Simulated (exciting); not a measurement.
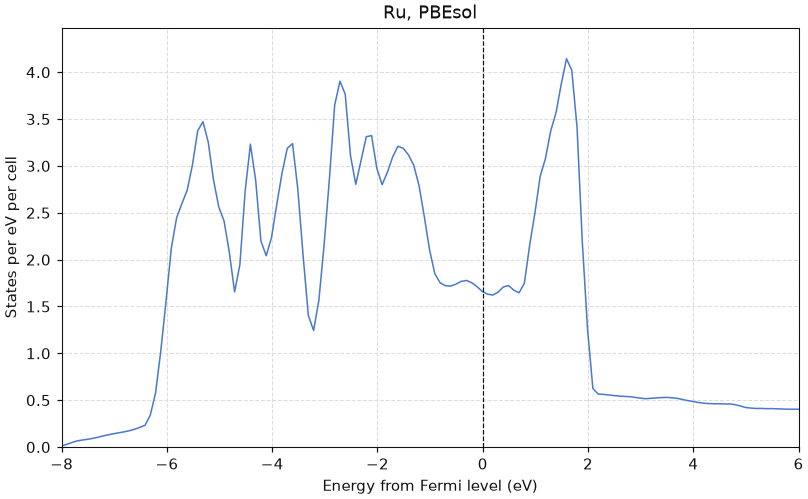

Density of states. Energies are counted from the Fermi level.

The material is hcp Ru, space group P6_3/mmc (No. 194), 2 atoms in the cell; a = 2.706 Å, c = 4.282 Å (hexagonal axes).

exciting; PBEsol, all-electron LAPW+lo, shipped species files, valence relativity iora*, collinear spin, antiferromagnetic start that ends with little or no moment, no spin-orbit coupling, 11×11×6 k mesh, Gaussian smearing of 0.027 eV.

Metal or insulator, and how many states lie at the Fermi level?

Answer. It is a metal. The density of states at the Fermi level is about 1.7 per eV and cell (mean within 0.25 eV), or 0.84 per atom.

Time and hardware: the PBEsol band structure behind this (2 atoms in its input) took 4.9 min (wall time) on one thread of Arm Neoverse V2. Command: `OMP_NUM_THREADS=1 exciting_smp`. The host was shared, so the time is rough.
